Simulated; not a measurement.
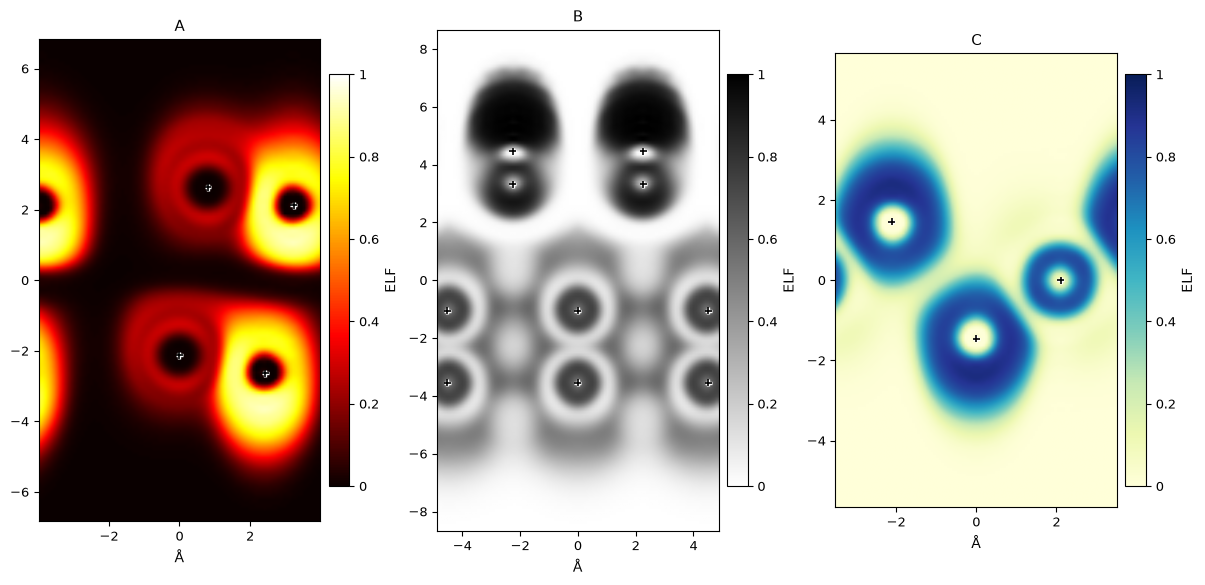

The ELF of 3 systems, each on a plane through atoms (crosses mark nuclei in the plane).

All numbers below come from DFT PBE+D3(BJ), scalar-relativistic, plane waves, PAW.

System 1: Ti$_{6}$CO (slab), the (100) plane of the calculation cell, a cut from vacuum to vacuum. A point of a scan over the structure, not its minimum; not relaxed (largest force 1.4 eV/Å); computed without spin polarisation; PAW files of the earlier set (soft_1).

```yaml
crystal:
  lattice:
    - [4.51896, 0.00000, 0.00000]
    - [-2.25948, 3.91353, 0.00000]
    - [0.00000, 0.00000, 23.23769]
  atoms:
    - { symbol: Ti, position: [0.66667, 0.33333, 0.17213] }
    - { symbol: Ti, position: [0.33333, 0.66667, 0.21183] }
    - { symbol: Ti, position: [0.00000, 0.00000, 0.25152] }
    - { symbol: Ti, position: [0.66667, 0.33333, 0.28900] }
    - { symbol: Ti, position: [0.33333, 0.66667, 0.31943] }
    - { symbol: Ti, position: [0.00000, 0.00000, 0.36526] }
    - { symbol: O, position: [0.33333, 0.16667, 0.50727] }
    - { symbol: C, position: [0.33333, 0.16667, 0.55675] }
```

System 2: ZrS$_{2}$ (slab), the (110) plane of the calculation cell, a cut from vacuum to vacuum. PAW files of the earlier set (soft_1).

```yaml
crystal:
  lattice:
    - [3.64884, 0.00000, 0.00000]
    - [-1.82442, 3.15999, 0.00000]
    - [0.00000, 0.00000, 31.84163]
  atoms:
    - { symbol: S, position: [0.66667, 0.33333, 0.45419] }
    - { symbol: Zr, position: [0.00000, 0.00000, 0.50000] }
    - { symbol: S, position: [0.33333, 0.66667, 0.54581] }
```

System 3: InP (slab), the (110) plane of the calculation cell, a cut from vacuum to vacuum. A point of a scan over the structure, not its minimum; PAW files of the earlier set (soft_1).

```
CELL_PARAMETERS angstrom
4.20278 0.00000 0.00000
-2.10139 3.63972 0.00000
0.00000 0.00000 18.50848
ATOMIC_POSITIONS crystal
In 0.33333 0.66667 0.27038
P 0.66667 0.33333 0.24313
In 0.44444 0.55556 0.52778
P 0.77778 0.22222 0.50054
```

Which map belongs to which system?

Answer. Panel A is system 3, InP: the plane holds In and P. In–P (2.48 Å): the ELF peaks at about 0.85 in the valence shell of P, 0.8 Å from its nucleus, and is about 0.55 at the midpoint. Panel B is system 1, Ti$_{6}$CO: the plane holds Ti, O and C. C–O (1.15 Å): the ELF peaks at about 0.85 between the atoms. Panel C is system 2, ZrS$_{2}$: the plane holds S and Zr. Zr–S (2.56 Å): the ELF peaks at about 0.85 in the valence shell of S, 0.8 Å from its nucleus, and is about 0.40 at the midpoint.

Wall time of the runs: PBE+D3(BJ) cell relaxation (3 atoms), 15 s; PBE+D3(BJ) single point (2 runs, 4 to 8 atoms), 12 to 78 s each. They ran on one thread of AMD EPYC 7R43 (Zen 3) or Intel Xeon 6975P-C (Granite Rapids). Launch command: `dft run input.yaml --threads 1 --pin off --max-ram 3072MiB --backend cpu --events-out ev --progress --plain --runs-dir out`. The times give a sense of scale, and aren't a controlled comparison. The hosts were shared with other jobs. The program was a development build.
